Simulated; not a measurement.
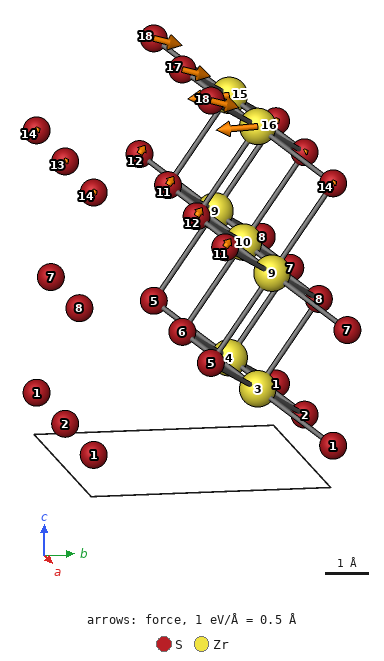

Starting geometry of a slab of composition ZrS₂ (cut from the P-3m1 phase) with the computed forces as orange arrows. Style: ball-and-stick. Shown: the cell of the calculation, outlined in the plane, without the vacuum (origin shifted), slightly off an axis.

Case: clean slab, lower half held. The slab is the (1 0 0) face of ZrS2. 8 atoms are held fixed.

These are results of an electronic-structure code, DFT PBE+D3(BJ), scalar-relativistic, plane waves, PAW, not measurements.

Input
```yaml
crystal:
  lattice:
    - [7.2700394485, 0.0, 0.0]
    - [0.0, 5.7227453154, 0.0]
    - [0.0, 0.0, 25.3947184652]
  atoms:
    - { symbol: S, position: [0.5, 0.2552453932, 0.3347152681] }
    - { symbol: S, position: [0.0, 0.2552453932, 0.3347152681] }
    - { symbol: Zr, position: [0.25, 0.0, 0.3760364511] }
    - { symbol: Zr, position: [0.75, 0.0, 0.3760364511] }
    - { symbol: S, position: [0.5, 0.7447546068, 0.4173576341] }
    - { symbol: S, position: [0.0, 0.7447546068, 0.4173576341] }
    - { symbol: S, position: [0.75, 0.2552453932, 0.458678817] }
    - { symbol: S, position: [0.25, 0.2552453932, 0.458678817] }
    - { symbol: Zr, position: [0.5, 0.0, 0.5] }
    - { symbol: Zr, position: [0.0, 0.0, 0.5] }
    - { symbol: S, position: [0.75, 0.7447546068, 0.541321183] }
    - { symbol: S, position: [0.25, 0.7447546068, 0.541321183] }
    - { symbol: S, position: [0.0, 0.2552453932, 0.5826423659] }
    - { symbol: S, position: [0.5, 0.2552453932, 0.5826423659] }
    - { symbol: Zr, position: [0.75, 0.0, 0.6239635489] }
    - { symbol: Zr, position: [0.25, 0.0, 0.6239635489] }
    - { symbol: S, position: [0.0, 0.7447546068, 0.6652847319] }
    - { symbol: S, position: [0.5, 0.7447546068, 0.6652847319] }
basis:
  ecutwfc: 420
kpoints:
  mp_grid: { grid: [4, 5, 1] }
hamiltonian:
  xc: pbe
  dispersion: d3bj
scf:
  occupations: { method: gaussian, width: 0.05 }
output:
  forces: true
  eigenvalues: true
  write_density: true
  write_potential: true
  elf: true
  volumetric_format: npy
relax:
  adjacent_minimum: "off"
  f_tol: 0.03
  max_steps: 70
  constraints: [{ sites: [0, 1, 2, 3, 4, 5, 6, 7] }]
efield:
  axis: 3
  dipole_correction: true
  ramp_width: 0.04
```

Run as
```bash
dft run input.yaml --threads 4 --pin off --max-ram 10240MiB --backend cpu --events-out ev --progress --plain --runs-dir out
```

### What follows when this structure is relaxed?

It isn't relaxed: the largest force vector, on Zr atoms, is 2.02 eV/Å. The final displacements follow the starting forces only in part (cosine between the two patterns 0.63). The largest moves, 0.33 Å, are those of S17 and S18. S17 goes at 46° to the normal (+c side). By element the largest moves are S 0.33 Å, Zr 0.29 Å. The cell stays as it was. Near-neighbour distances that change, for instance: Zr15–S17 2.557 → 2.443 Å, S11–Zr15 2.557 → 2.449 Å, S13–Zr15 2.557 → 2.624 Å, Zr10–S13 2.557 → 2.512 Å. Among the angles between lasting bonds that change: S13–Zr16–S18 180.0° → 162.4°, S12–Zr16–S17 90.6° → 105.6°, Zr15–S17–Zr16 90.6° → 96.1°. After 4 accepted moves (5 points after the start) the energy has fallen by 0.679 eV per cell of the calculation. The largest force component left free by the constraints goes from 2 to 0.016 eV/Å. The line search rejected the trial step at point 3 of the run, counted from 0. The run took 2.9 min on 4 threads of Arm Neoverse V2, on a shared host, peak memory 2.3 GiB.
